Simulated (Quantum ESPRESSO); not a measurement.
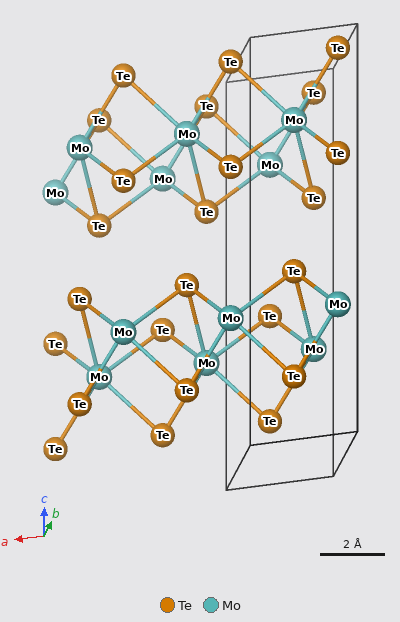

*The structure (ball-and-stick view of the cell of the calculation, repeated 3 × 2 × 1, seen at an oblique angle).*

Near neighbours in the crystal (not all of them lie inside the picture): Te has 3 Mo at 2.72 Å; Mo has 6 Te at 2.72 Å.

## Single-point calculation of MoTe2 (part 1 of 2)

- system: MoTe2 (P6₃/mmc, 6 atoms in the cell)
- method: Kohn-Sham DFT of a periodic cell, PBEsol, DFT+U, GBRV 1.5 PBEsol, spin-polarised (Quantum ESPRESSO 7.5)

The structure derives from an entry of the Crystallography Open Database. The run did not end well.

## Input
```
&CONTROL
  calculation = 'scf'
  prefix = 'pwscf'
  outdir = './tmp'
  pseudo_dir = './pseudo'
  tprnfor = .true.
  disk_io = 'nowf'
/
&SYSTEM
  ibrav = 0
  nat = 6
  ntyp = 2
  ecutwfc = 45
  ecutrho = 360
  nbnd = 39
  occupations = 'smearing'
  smearing = 'gaussian'
  degauss = 0.00367493
  nspin = 2
  starting_magnetization(1) = 0
  starting_magnetization(2) = 0.1429
  nosym = .true.
/
&ELECTRONS
  conv_thr = 1.5d-06
  electron_maxstep = 100
  mixing_beta = 0.7
  mixing_ndim = 20
  startingpot = 'file'
  mixing_fixed_ns = 8
/
ATOMIC_SPECIES
Te   127.6000 te_pbesol_v1.uspp.F.UPF
Mo    95.9500 mo_pbesol_v1.uspp.F.UPF
CELL_PARAMETERS angstrom
   3.5181997400    0.0000000000    0.0000000000
  -1.7590998700    3.0468503500    0.0000000000
   0.0000000000    0.0000000000   13.9735999500
ATOMIC_POSITIONS crystal
Te     0.3333333333    0.6666666667    0.6210000000
Te     0.6666666667    0.3333333333    0.1210000000
Te     0.3333333333    0.6666666667    0.8790000000
Te     0.6666666667    0.3333333333    0.3790000000
Mo     0.3333333333    0.6666666667    0.2500000000
Mo     0.6666666667    0.3333333333    0.7500000000
K_POINTS automatic
3 3 1 0 0 0
HUBBARD {ortho-atomic}
U Mo-4d 5.0
```

## File start.in
```
&CONTROL
  calculation = 'scf'
  prefix = 'pwscf'
  outdir = './tmp'
  pseudo_dir = './pseudo'
  disk_io = 'nowf'
/
&SYSTEM
  ibrav = 0
  nat = 6
  ntyp = 2
  ecutwfc = 45
  ecutrho = 360
  nbnd = 39
  occupations = 'smearing'
  smearing = 'gaussian'
  degauss = 0.00367493
  nspin = 2
  starting_magnetization(1) = 0
  starting_magnetization(2) = 0.1429
  nosym = .true.
/
&ELECTRONS
  conv_thr = 1.5d-06
  electron_maxstep = 1
  mixing_beta = 0.7
  mixing_ndim = 20
  scf_must_converge = .false.
/
ATOMIC_SPECIES
Te   127.6000 te_pbesol_v1.uspp.F.UPF
Mo    95.9500 mo_pbesol_v1.uspp.F.UPF
CELL_PARAMETERS angstrom
   3.5181997400    0.0000000000    0.0000000000
  -1.7590998700    3.0468503500    0.0000000000
   0.0000000000    0.0000000000   13.9735999500
ATOMIC_POSITIONS crystal
Te     0.3333333333    0.6666666667    0.6210000000
Te     0.6666666667    0.3333333333    0.1210000000
Te     0.3333333333    0.6666666667    0.8790000000
Te     0.6666666667    0.3333333333    0.3790000000
Mo     0.3333333333    0.6666666667    0.2500000000
Mo     0.6666666667    0.3333333333    0.7500000000
K_POINTS automatic
3 3 1 0 0 0
HUBBARD {ortho-atomic}
U Mo-4d 5.0
```

Run on 2 threads of Arm Neoverse V2, 24 GiB of memory available, shared host.

Command:
```bash
OMP_NUM_THREADS=1 mpirun -n 2 pw.x -in start.in > start.out
cp occup.txt tmp/pwscf.save/occup.txt
OMP_NUM_THREADS=1 mpirun -n 2 pw.x -in pw.in > pw.out
```

## What the program printed
```
This program is part of the open-source Quantum ESPRESSO suite
     for quantum simulation of materials; please cite
         "P. Giannozzi et al., J. Phys.:Condens. Matter 21 395502 (2009);
         "P. Giannozzi et al., J. Phys.:Condens. Matter 29 465901 (2017);
         "P. Giannozzi et al., J. Chem. Phys. 152 154105 (2020);
          URL
     in publications or presentations arising from this work. More details at

     Subspace diagonalization in iterative solution of the eigenvalue problem:
     a serial algorithm will be used

     --------------------
     sticks:   dense  smooth     PW     G-vecs:    dense   smooth      PW
     Min         549     278     81                58228    20603    3391
     Max         550     281     82                58229    20604    3396
     Sum        1099     559    163               116457    41207    6787

     Using Slab Decomposition

     bravais-lattice index     =            0
     lattice parameter (alat)  =       6.6484  a.u.
     unit-cell volume          =    1010.8263 (a.u.)^3
     number of atoms/cell      =            6
     number of atomic types    =            2
     number of electrons       =        52.00
     number of Kohn-Sham states=           39
     kinetic-energy cutoff     =      45.0000  Ry
     charge density cutoff     =     360.0000  Ry
     scf convergence threshold =      1.5E-06
     mixing beta               =       0.7000
     number of iterations used =           20  plain     mixing
     Exchange-correlation= SLA  PW   PSX  PSC
                           (   1   4  10   8   0   0   0)
     Hubbard projectors: ortho-atomic
     Hubbard parameters of DFT+U (Dudarev formulation) in eV:
     U(Mo-4d) =  5.0000

     Internal variables: lda_plus_u =T, lda_plus_u_kind = 0

     Internal variables: orbital_resolved =F, hub_pot_fix =F, apply_U = F

     celldm(1)=   6.648434  celldm(2)=   0.000000  celldm(3)=   0.000000
     celldm(4)=   0.000000  celldm(5)=   0.000000  celldm(6)=   0.000000

     crystal axes: (cart. coord. in units of alat)
               a(1) = (   1.000000   0.000000   0.000000 )
               a(2) = (  -0.500000   0.866025   0.000000 )
               a(3) = (   0.000000   0.000000   3.971804 )

     reciprocal axes: (cart. coord. in units 2 pi/alat)
               b(1) = (  1.000000  0.577350 -0.000000 )
               b(2) = (  0.000000  1.154701  0.000000 )
               b(3) = (  0.000000 -0.000000  0.251775 )

     PseudoPot. # 1 for Te read from file:
     te_pbesol_v1.uspp.F.UPF
     Pseudo is Ultrasoft + core correction, Zval =  6.0
     Generated by new atomic code, or converted to UPF format
     Using radial grid of  891 points,  5 beta functions with:
                l(1) =   0
                l(2) =   0
                l(3) =   1
                l(4) =   1
                l(5) =   2
     Q(r) pseudized with  6 coefficients,  rinner =    1.800   1.800   1.800
                                                       1.800   1.800

     PseudoPot. # 2 for Mo read from file:
     mo_pbesol_v1.uspp.F.UPF
     Pseudo is Ultrasoft + core correction, Zval = 14.0
     Generated by new atomic code, or converted to UPF format
     Using radial grid of  889 points,  6 beta functions with:
                l(1) =   0
                l(2) =   0
                l(3) =   1
                l(4) =   1
                l(5) =   2
                l(6) =   2
     Q(r) pseudized with  6 coefficients,  rinner =    1.000   1.000   1.000
                                                       1.000   1.000

     atomic species   valence    mass     pseudopotential
     Te                6.00   127.60000     Te( 1.00)
     Mo               14.00    95.95000     Mo( 1.00)

     Starting magnetic structure
     atomic species   magnetization
     Te              0.000
     Mo              0.143

     No symmetry found

   Cartesian axes

     site n.     atom                  positions (alat units)
         1        Te     tau(   1) = (  -0.0000000   0.5773503   2.4664903  )
         2        Te     tau(   2) = (   0.5000000   0.2886751   0.4805883  )
         3        Te     tau(   3) = (  -0.0000000   0.5773503   3.4912158  )
         4        Te     tau(   4) = (   0.5000000   0.2886751   1.5053137  )
         5        Mo     tau(   5) = (  -0.0000000   0.5773503   0.9929510  )
         6        Mo     tau(   6) = (   0.5000000   0.2886751   2.9788530  )

     number of k points=     5  Gaussian smearing, width (Ry)=  0.0037
                       cart. coord. in units 2pi/alat
        k(    1) = (   0.0000000   0.0000000   0.0000000), wk =   0.1111111
        k(    2) = (   0.0000000   0.3849002   0.0000000), wk =   0.2222222
        k(    3) = (   0.3333333   0.1924501   0.0000000), wk =   0.2222222
        k(    4) = (   0.3333333   0.5773503   0.0000000), wk =   0.2222222
        k(    5) = (   0.3333333  -0.1924501   0.0000000), wk =   0.2222222

     Dense  grid:   116457 G-vectors     FFT dimensions: (  45,  45, 160)

     Smooth grid:    41207 G-vectors     FFT dimensions: (  30,  30, 120)

     Generating pointlists ...
     new r_m :   0.3184 (alat units)  2.1170 (a.u.) for type    1
     new r_m :   0.3184 (alat units)  2.1170 (a.u.) for type    2

     The initial density is read from file :
     ./tmp/pwscf.save/charge-density

     negative rho (up, down):  0.000E+00 1.493E-03
     Number of Hubbard iterations with fixed ns =  8

     STARTING HUBBARD OCCUPATIONS:

     =================== HUBBARD OCCUPATIONS ===================
     ------------------------ ATOM    5 ------------------------
     Tr[ns(  5)] (up, down, total) =   2.00000  0.00000  2.00000
     Atomic magnetic moment for atom   5 =   2.00000
     SPIN  1
     eigenvalues:
      -0.000 -0.000  0.000  1.000  1.000
     eigenvectors (columns):
       0.447 -0.115  0.384 -0.538 -0.591
       0.381  0.476 -0.624 -0.447  0.197
       0.171  0.803  0.443  0.355 -0.062
      -0.390  0.135  0.456 -0.595  0.517
       0.688 -0.312  0.243  0.171  0.584
     occupation matrix ns (before diag.):
       0.639  0.124 -0.154  0.015 -0.437
       0.124  0.239 -0.171  0.368  0.038
      -0.154 -0.171  0.130 -0.244  0.025
       0.015  0.368 -0.244  0.622  0.200
      -0.437  0.038  0.025  0.200  0.370
     SPIN  2
     eigenvalues:
       0.000  0.000  0.000  0.000  0.000
     eigenvectors (columns):
       1.000  0.000  0.000  0.000  0.000
       0.000  1.000  0.000  0.000  0.000
       0.000  0.000  1.000  0.000  0.000
       0.000  0.000  0.000  1.000  0.000
       0.000  0.000  0.000  0.000  1.000
     occupation matrix ns (before diag.):
       0.000  0.000  0.000  0.000  0.000
       0.000  0.000  0.000  0.000  0.000
       0.000  0.000  0.000  0.000  0.000
       0.000  0.000  0.000  0.000  0.000
       0.000  0.000  0.000  0.000  0.000
     ------------------------ ATOM    6 ------------------------
     Tr[ns(  6)] (up, down, total) =   1.99990  0.00000  1.99990
     Atomic magnetic moment for atom   6 =   1.99990
     SPIN  1
     eigenvalues:
      -0.000 -0.000  0.000  1.000  1.000
     eigenvectors (columns):
       0.515 -0.457 -0.679  0.162 -0.198
      -0.193 -0.779  0.174 -0.484  0.303
      -0.774 -0.148 -0.404  0.457  0.088
       0.294  0.051  0.016  0.359  0.884
      -0.112  0.401 -0.587 -0.634  0.283
     occupation matrix ns (before diag.):
       0.065 -0.138  0.056 -0.117 -0.158
      -0.138  0.326 -0.194  0.094  0.392
       0.056 -0.194  0.216  0.242 -0.265
      -0.117  0.094  0.242  0.911  0.022
      -0.158  0.392 -0.265  0.022  0.482
     SPIN  2
     eigenvalues:
       0.000  0.000  0.000  0.000  0.000
     eigenvectors (columns):
       1.000  0.000  0.000  0.000  0.000
       0.000  1.000  0.000  0.000  0.000
       0.000  0.000  1.000  0.000  0.000
       0.000  0.000  0.000  1.000  0.000
       0.000  0.000  0.000  0.000  1.000
     occupation matrix ns (before diag.):
       0.000  0.000  0.000  0.000  0.000
       0.000  0.000  0.000  0.000  0.000
       0.000  0.000  0.000  0.000  0.000
       0.000  0.000  0.000  0.000  0.000
       0.000  0.000  0.000  0.000  0.000

     Number of occupied Hubbard levels =    3.9999

     Atomic wfc used for Hubbard projectors are orthogonalized

     Starting wfcs are   42 randomized atomic wfcs

     Self-consistent Calculation

     iteration #  1     ecut=    45.00 Ry     beta= 0.70
     Davidson diagonalization with overlap
     c_bands:  1 eigenvalues not converged
     c_bands:  1 eigenvalues not converged
     c_bands:  1 eigenvalues not converged
     ethr =  1.00E-05,  avg # of iterations = 15.7

     =================== HUBBARD OCCUPATIONS ===================
     ------------------------ ATOM    5 ------------------------
     Tr[ns(  5)] (up, down, total) =   1.70860  0.35142  2.06002
     Atomic magnetic moment for atom   5 =   1.35718
     SPIN  1
     eigenvalues:
       0.087  0.112  0.128  0.647  0.734
     eigenvectors (columns):
       0.411  0.312  0.018  0.239 -0.822
       0.151 -0.602  0.615  0.486  0.002
      -0.049  0.510  0.782 -0.344  0.087
      -0.398  0.481 -0.029  0.754  0.202
       0.805  0.222 -0.091  0.139  0.525
     occupation matrix ns (before diag.):
       0.559  0.060 -0.088 -0.003 -0.259
       0.060  0.244 -0.082  0.198  0.033
      -0.088 -0.082  0.190 -0.129  0.003
      -0.003  0.198 -0.129  0.438  0.130
      -0.259  0.033  0.003  0.130  0.278
     SPIN  2
     eigenvalues:
       0.040  0.063  0.063  0.093  0.093
     eigenvectors (columns):
      -1.000 -0.000 -0.001  0.000 -0.000
       0.000  0.001 -0.002  0.523  0.853
      -0.000  0.002  0.001 -0.853  0.523
       0.001 -0.913 -0.408 -0.002  0.001
      -0.001 -0.408  0.913  0.001  0.002
     occupation matrix ns (before diag.):
       0.040  0.000 -0.000  0.000 -0.000
       0.000  0.093  0.000 -0.000  0.000
      -0.000  0.000  0.093  0.000 -0.000
       0.000 -0.000  0.000  0.063 -0.000
      -0.000  0.000 -0.000 -0.000  0.063
     ------------------------ ATOM    6 ------------------------
     Tr[ns(  6)] (up, down, total) =   1.46439  0.35034  1.81473
     Atomic magnetic moment for atom   6 =   1.11405
     SPIN  1
     eigenvalues:
       0.096  0.113  0.123  0.496  0.636
     eigenvectors (columns):
       0.779 -0.525 -0.030 -0.207 -0.274
      -0.167 -0.566 -0.578  0.461  0.324
       0.137  0.400 -0.772 -0.470  0.062
       0.097 -0.151  0.262 -0.419  0.851
       0.581  0.471  0.012  0.590  0.304
     occupation matrix ns (before diag.):
       0.159 -0.081  0.027 -0.090 -0.098
      -0.081  0.252 -0.068  0.069  0.157
       0.027 -0.068  0.205  0.101 -0.098
      -0.090  0.069  0.101  0.560  0.040
      -0.098  0.157 -0.098  0.040  0.289
     SPIN  2
     eigenvalues:
       0.040  0.063  0.063  0.092  0.092
     eigenvectors (columns):
       1.000 -0.001 -0.001  0.000 -0.000
       0.000  0.000 -0.001 -0.820  0.573
       0.000  0.001  0.000 -0.573 -0.820
      -0.001 -0.948 -0.320 -0.001 -0.001
       0.001 -0.320  0.948 -0.001  0.001
     occupation matrix ns (before diag.):
       0.040 -0.000 -0.000  0.000 -0.000
```

The PBEsol+U single point behind this (6 atoms in its input) lasted 3.9 min of wall time on 2 MPI ranks of Arm Neoverse V2. The machine was shared with other jobs.
